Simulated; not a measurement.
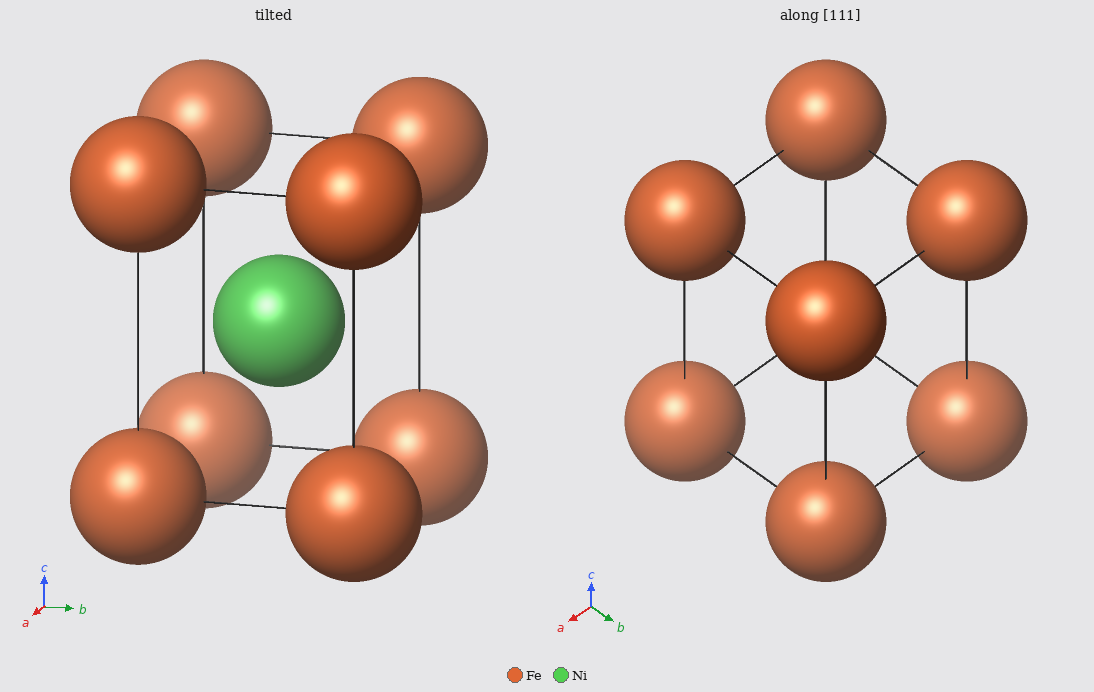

The figure gives a spheres-only picture of the atoms, viewed slightly off an axis and along [111]. Thin lines show the conventional unit cell, with boundary atoms drawn in all their periodic places.

The solid is FeNi. Space group P4/mmm (No. 123), lattice primitive tetragonal. The structure is of the kind named CuAu (L1₀) type. Content of the cell: 1 Fe, 1 Ni (Z = 1). Each Fe atom is coordinated by eight Ni and four Fe in a cuboctahedral arrangement. Ni bonds to eight Fe and four Ni in a cuboctahedral arrangement.

The structure was taken from a structure listed in the Materials Project. It was relaxed with DFT PBE, scalar-relativistic, plane waves, PAW under a constraint or pressure on the cell, so some stress remains.

At this level of theory the cell isn't at rest (compressed, at 12 GPa), so its distances can differ from those at equilibrium, the more so the softer the solid.

Timing: the run behind this (2 atoms in its input) needed 2.4 min on one thread (processor not recorded). The program was a development build.
